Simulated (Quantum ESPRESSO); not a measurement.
**A series of single points on ZrO$_{2}$**

System: ZrO$_{2}$ (6 atoms in the cell).
Method: Kohn-Sham DFT of a periodic cell, PBE, SSSP 1.3 efficiency PBE, no spin polarisation (Quantum ESPRESSO 7.5).

The 7 runs differ only in the geometry, by an even scaling of the cell at fixed fractional positions. The structure derives from an entry of the Crystallography Open Database.

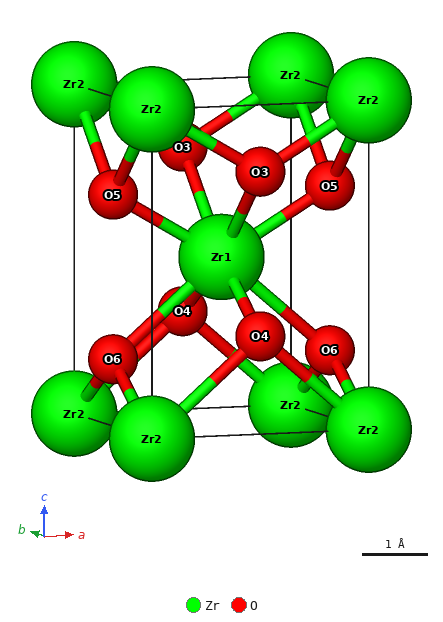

Figure 1. The structure of run 4 (ball-and-stick view of the cell of the calculation, seen slightly off an axis; atoms are numbered from 1 in the order of the input).

## Input of run 4
```
&CONTROL
  calculation = 'scf'
  prefix = 'pwscf'
  outdir = './tmp'
  pseudo_dir = './pseudo'
  tprnfor = .true.
  tstress = .true.
  disk_io = 'nowf'
/
&SYSTEM
  ibrav = 0
  nat = 6
  ntyp = 2
  ecutwfc = 55
  ecutrho = 440
  nbnd = 33
  occupations = 'smearing'
  smearing = 'fd'
  degauss = 0.00367493
/
&ELECTRONS
  conv_thr = 1.2d-09
  electron_maxstep = 120
  mixing_beta = 0.5
/
ATOMIC_SPECIES
Zr    91.2240 Zr_pbe_v1.uspp.F.UPF
O     15.9990 O.pbe-n-kjpaw_psl.0.1.UPF
CELL_PARAMETERS angstrom
   3.5961000000    0.0000000000    0.0000000000
   0.0000000000    3.5961000000    0.0000000000
   0.0000000000    0.0000000000    5.1770000000
ATOMIC_POSITIONS crystal
Zr     0.5000000000    0.5000000000    0.5000000000
Zr     0.0000000000    0.0000000000    0.0000000000
O      0.5000000000    0.0000000000    0.7970000000
O      0.5000000000    0.0000000000    0.2970000000
O      0.0000000000    0.5000000000    0.7030000000
O      0.0000000000    0.5000000000    0.2030000000
K_POINTS automatic
7 7 5 0 0 0
```

Command:
```bash
OMP_NUM_THREADS=1 mpirun -n 2 pw.x -nk 2 -in pw.in > pw.out
```

Run 6 differs from it as follows:
```diff
-   3.5961000000    0.0000000000    0.0000000000
-   0.0000000000    3.5961000000    0.0000000000
-   0.0000000000    0.0000000000    5.1770000000
+   3.6434225321    0.0000000000    0.0000000000
+   0.0000000000    3.6434225321    0.0000000000
+   0.0000000000    0.0000000000    5.2451262336
```

## Results, with one run withheld

```csv
run,volume per atom (Å³),"free energy per atom, from the lowest run given (meV)",pressure (GPa),gap on the mesh (eV)
1,10.489,59.17,22.30,4.19
2,10.712,32.35,15.84,4.13
3,10.935,14.09,10.01,4.07
4,11.158,3.55,4.75,4.02
5,11.381,0.00,0.00,3.96
6,11.604,?,?,?
7,11.828,11.19,−8.16,3.84
```

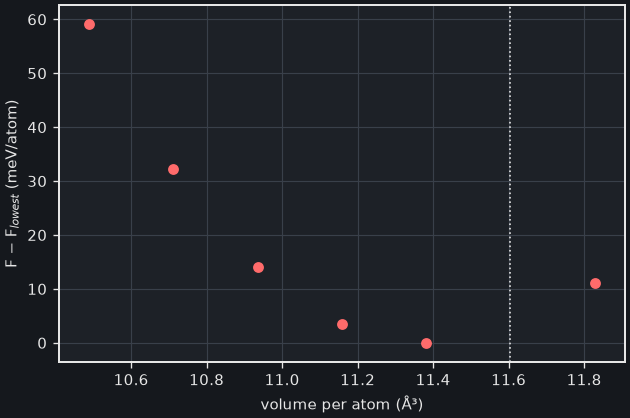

Figure 2. Free energy per atom of the runs given; the dotted line marks run 6.

Estimate the energy of run 6 from the others.

A cubic polynomial in V^(−2/3) (the Birch–Murnaghan form), fitted to the 6 runs given, misses them by at most 0.01 meV per atom. With x = V^(−2/3) − 0.20133 Å⁻², it reads F = 6.852 + 3602.8 x + 4.7365e+05 x² + 2.496e+05 x³ (meV per atom). At run 6 it gives 2.73 meV per atom, and the run itself gives 2.75. The slope of the fit gives a pressure −dF/dV of −4.07 GPa there, and the run prints −4.29 GPa. The two needn't agree exactly: the fit is approximate, and the printed stress is taken on a finite basis. The fit has its minimum at 11.392 Å³ per atom, where V d²F/dV² gives 230 GPa. Cell shape and fractional positions are held, so this is the stiffness under even scaling; the relaxed bulk modulus wasn't computed. The gap on the mesh goes, without turning, from 4.19 eV in run 1 to 3.84 eV in run 7; run 6 has 3.90 eV. These are gaps of this functional on this mesh, which can miss the band edges; they aren't the measured gap.

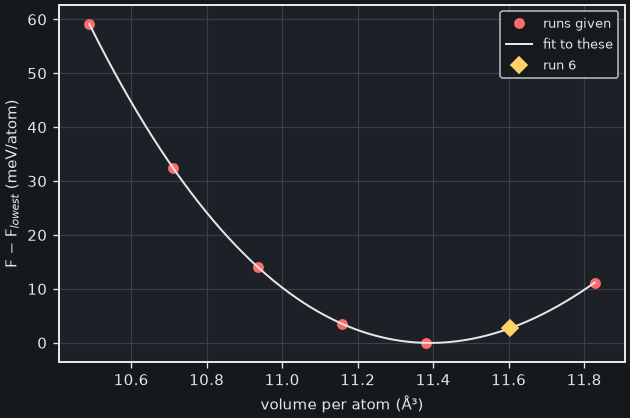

Figure 3. The fit and the withheld run.

## Some lines of the output (run 6)
```
[...]
     total energy              =    -365.64785486 Ry
     total energy              =    -365.88767530 Ry
     total energy              =    -365.89293728 Ry
     total energy              =    -365.89306945 Ry
     total energy              =    -365.89314697 Ry
     total energy              =    -365.89315730 Ry
     total energy              =    -365.89315850 Ry
     total energy              =    -365.89315858 Ry
     total energy              =    -365.89315860 Ry
     the Fermi energy is    13.3346 ev
!    total energy              =    -365.89315861 Ry
     The total energy is F=E-TS. E is the sum of the following terms:
     Computing stress (Cartesian axis) and pressure
          total   stress  (Ry/bohr**3)                   (kbar)     P=      -42.91
```

Notes on the run: negative rho.

Time and hardware: 7 timed runs behind this (PBE single point; inputs of 6 atoms) took 28 to 39 s of wall time each (median 38 s), on 2 MPI ranks of Arm Neoverse V1. The hosts were shared, so the times are rough.
